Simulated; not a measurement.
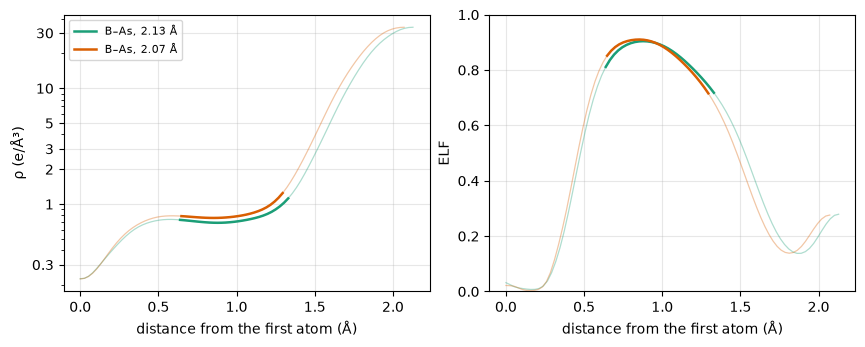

BAs. Valence electron density and ELF along straight lines between neighbouring atoms. Thin, pale parts lie inside the atomic spheres.

Space group Cm; not relaxed (largest force 1.2 eV/Å).

Method: DFT r2SCAN, scalar-relativistic, plane waves, PAW.

The density is the valence pseudo-density of a PAW calculation; it isn't the true density close to the nuclei.

Input

```
crystal:
  lattice:
    - [2.3919171958, -2.3919171958, 0.0]
    - [2.3919171958, 0.0, -2.3919171958]
    - [9.1691753783, 2.5911638981, 2.5911638981]
  atoms:
    - { symbol: B, position: [0.27424861, -0.72575139, 0.7917] }
    - { symbol: B, position: [-0.08685139, -0.08685139, 0.4583666667] }
    - { symbol: B, position: [0.55204861, 0.55204861, 0.1250333333] }
    - { symbol: As, position: [-0.13547639, -0.13547639, 0.8750333333] }
    - { symbol: As, position: [0.50342361, 0.50342361, 0.5417] }
    - { symbol: As, position: [0.14232361, 0.14232361, 0.2083666667] }
basis:
  ecutwfc: 500
kpoints:
  mp_grid: { grid: [9, 9, 4] }
hamiltonian:
  xc: r2scan
scf:
  occupations: { method: gaussian, width: 0.05 }
output:
  forces: true
  stress: true
  eigenvalues: true
  write_density: true
  write_potential: true
  elf: true
  volumetric_format: npy
```

Command:

```sh
dft run input.yaml --threads 2 --pin off --max-ram 5120MiB --backend cpu --events-out ev --progress --plain --runs-dir out
```

Below, planes, directions and counts refer to the conventional cell (a = 5.86 Å, b = 3.38 Å, c = 8.30 Å, α = 90.00°, β = 93.37°, γ = 90.00°).

> Compare the contacts.

B–As (2.13 Å): ρ at the midpoint is about 0.73 e/Å³; the ELF peaks at about 0.90 between the atoms: localised, covalent bonding.
B–As (2.07 Å): ρ is about 0.8 e/Å³ halfway; the ELF peaks at about 0.90 between the atoms, as expected for localised, covalent bonding.

A run of the r2SCAN single point behind this (6 atoms in its input) took 32 s of wall time on 2 threads of Arm Neoverse V2, with a peak memory of 0.68 GiB. The host was shared, so the time is rough. The program was a development build.
